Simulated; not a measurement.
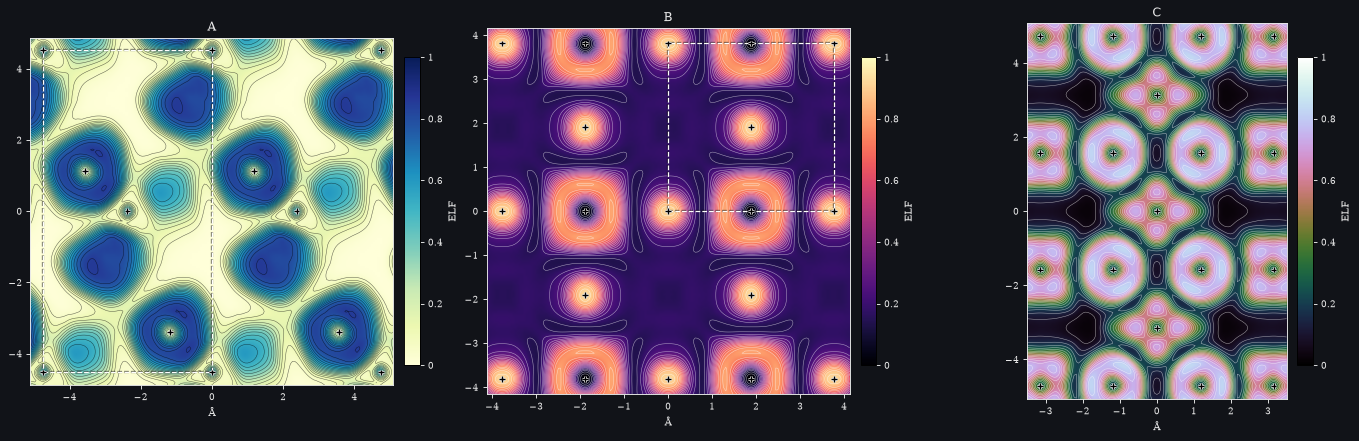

The electron localisation function of 3 systems, each on a plane through atoms (crosses mark nuclei in the plane).

Computed with DFT, PBEsol, PAW with the program's default frozen-core files, scalar-relativistic.

System 1: SiO$_{2}$, the (101) plane of the conventional cell. Space group I-42d; changed on purpose from its base cell (zz strain of +3 %, PAW files); not relaxed (largest force 0.3 eV/Å); computed pressure about −4 GPa in this cell.

```xyz
12
Lattice="4.7481 0.0000 0.0000 0.0000 4.7481 0.0000 0.0000 0.0000 7.7126" Properties=species:S:1:pos:R:3 pbc="T T T"
Si    0.0000    0.0000    0.0000
Si    2.3740    2.3740    3.8563
Si    0.0000    2.3740    1.9282
Si    2.3740    0.0000    5.7845
O     1.1870    2.9599    2.8922
O     3.5611    0.5858    6.7486
O     0.5858    1.1870    0.9641
O     2.9599    3.5611    4.8204
O     3.5611    1.7882    2.8922
O     1.1870    4.1623    6.7486
O     1.7882    1.1870    4.8204
O     4.1623    3.5611    0.9641
```

System 2: IrO$_{2}$, the (100) plane of the conventional cell. Space group C2/m; changed on purpose from its base cell (equal xy, yz and zx shear strains of +2 %, PAW files); not relaxed (largest force 0.7 eV/Å); computed without spin polarisation.

```
Ir O
1.0
     4.54399    4.54399    0.08998
     4.45401   -4.45401    0.00000
    -0.03146   -0.03146   -3.14600
Ir O
4 8
Direct
  0.00000 0.00000 0.00000
  0.50000 0.50000 0.00000
  0.00000 0.50000 0.50000
  0.50000 0.00000 0.50000
  0.31100 0.00000 0.00000
  0.81100 0.50000 0.00000
  0.00000 0.18900 0.50000
  0.50000 0.68900 0.50000
  0.18900 0.50000 0.00000
  0.68900 0.00000 0.00000
  0.00000 0.81100 0.50000
  0.50000 0.31100 0.50000
```

System 3: Cu$_{3}$N, the (100) plane of the conventional cell. Space group P4/mmm; changed on purpose from its base cell (equal xx and yy strain of -1 %, PAW files); computed pressure about −2 GPa in this cell; computed without spin polarisation.

```
Cu N
1.0
     3.77586    0.00000    0.00000
     0.00000    3.77586    0.00000
     0.00000    0.00000    3.81400
Cu N
3 1
Cartesian
  1.8879 0.0000 0.0000
  0.0000 1.8879 0.0000
  0.0000 0.0000 1.9070
  0.0000 0.0000 0.0000
```

Which map belongs to which system?

Answer. Panel A is system 1, SiO$_{2}$: the plane holds Si and O. Si–O (1.64 Å): the ELF peaks at about 0.85 between the atoms: a shared but strongly polarised pair. Panel B is system 3, Cu$_{3}$N: the plane holds Cu and N. Cu–N (1.89 Å): the ELF peaks at about 0.80 in the valence shell of N, 0.6 Å from its nucleus, and is about 0.30 at the midpoint. Panel C is system 2, IrO$_{2}$: the plane holds Ir and O. Ir–O (1.97 Å): the ELF peaks at about 0.85 in the valence shell of O, 0.6 Å from its nucleus, and is about 0.20 at the midpoint; no shared electron pair shows on this line.

Timing: 3 timed runs behind this (inputs of 4 to 6 atoms) needed 6.9 to 18 s of wall time each, on 1 to 2 threads of Arm Neoverse V2 or Intel Xeon Platinum 8375C (Ice Lake). Launch command of the longest: `dft run input.yaml --threads 1 --pin off --max-ram 4096MiB --backend cpu --events-out ev --progress --plain --runs-dir out`. The hosts were shared, and the program was a development build.
